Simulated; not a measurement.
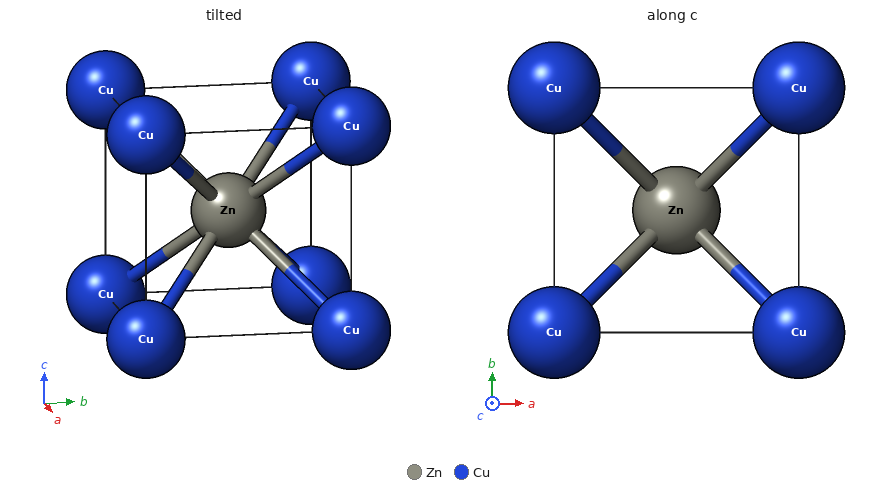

Ball-and-stick representation of a periodic structure, projected slightly off an axis and along the c axis. The box is the conventional unit cell; atoms on or close to its faces, edges and corners are drawn wherever they repeat. Cell: a = 2.96 Å, b = 2.96 Å, c = 2.96 Å, α = 90.00°, β = 90.00°, γ = 90.00°.

Its origin is a structure as deposited in the Crystallography Open Database. Earlier steps of the study may have refined or changed the cell and positions. An electronic-structure calculation with the program was run on it.

Q: State composition, symmetry and coordination.

A: It has the composition ZnCu. Space group: Pm-3m (No. 221). Lattice: primitive cubic. Prototype: caesium chloride (CsCl, B2) type. Counting shared atoms by their share gives 1 Zn, 1 Cu, or 2 atoms. Each Zn atom is coordinated by eight Cu in a cubic arrangement at about 2.6 Å. The coordination shell of Cu holds eight Zn in a cubic arrangement at about 2.6 Å. The bonds build a three-dimensional framework.

Run with DFT PBE, scalar-relativistic, plane waves, PAW and these settings: a kinetic-energy cutoff of 420 eV, k-point mesh 14×14×14, Gaussian smearing of 0.1 eV, no spin polarisation.

Q: Predict the gap.

A: No gap: in this calculation bands cross the Fermi level.

Q: Predict the Bader charges.

A: Zn +0.16 e; Cu -0.16 e.

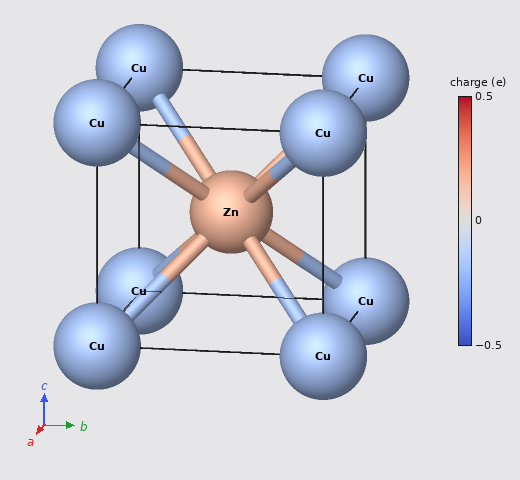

The atoms coloured by those charges. The run's cell of 2 atoms is drawn.

Q: Is the structure in equilibrium?

A: Yes. All forces vanish to within 0.01 eV/Å. The pressure is 0.0 GPa, close to zero.

A run of the PBE single point behind this (2 atoms in its input) took 22 s of wall time on one thread of Arm Neoverse V2, with a peak memory of 0.36 GiB. The command was `dft run input.yaml --threads 1 --pin off --max-ram 2560MiB --backend cpu --events-out ev --progress --plain --runs-dir out`. The host was shared with other jobs. The program was a development build.
